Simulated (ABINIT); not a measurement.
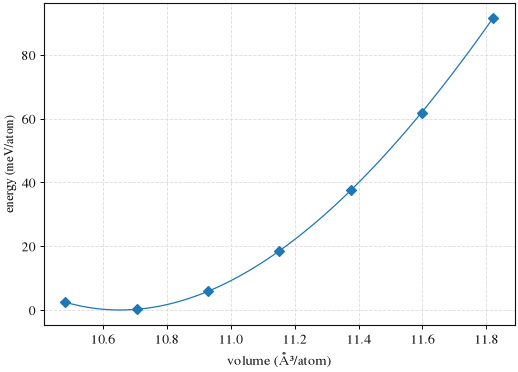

The figure shows the energy against volume.

Method: plane-wave DFT, no spin polarisation; energies at scaled volumes of the given cell, shape and fractions fixed, counted from the fit's minimum, third-order Birch-Murnaghan fit (ABINIT 10.8.3). Level: r2SCAN.

For which of these solids was it computed?
A. HfO₂, Fm-3m (No. 225)
B. MgSe, F-43m (No. 216)
C. Ge, Fd-3m (No. 227)

Answer. A, HfO₂: energy from 0.24 meV/atom to 91.61 meV/atom, V0 10.65 Å³/atom, B0 277 GPa. The others give: MgSe, energy from 0.39 meV/atom to 20.52 meV/atom, V0 26.38 Å³/atom, B0 49.7 GPa; Ge, energy from 0.22 meV/atom to 30.72 meV/atom, V0 22.94 Å³/atom, B0 70 GPa.

For Ge, limits of the calculation: pressures at fixed basis lie under the slope of the energies.

For HfO₂, limits of the calculation: pressures at fixed basis lie under the slope of the energies.

For MgSe, limits of the calculation: pressures at fixed basis lie under the slope of the energies.

Time and hardware: 3 timed runs behind this (r2SCAN equation of state; inputs of 2 to 3 atoms) took 5.7 to 11 min of wall time each, on one thread of Arm Neoverse V2. Launch command: `abinit run.abi > log 2>&1`. The hosts were shared with other jobs, which can slow a run.
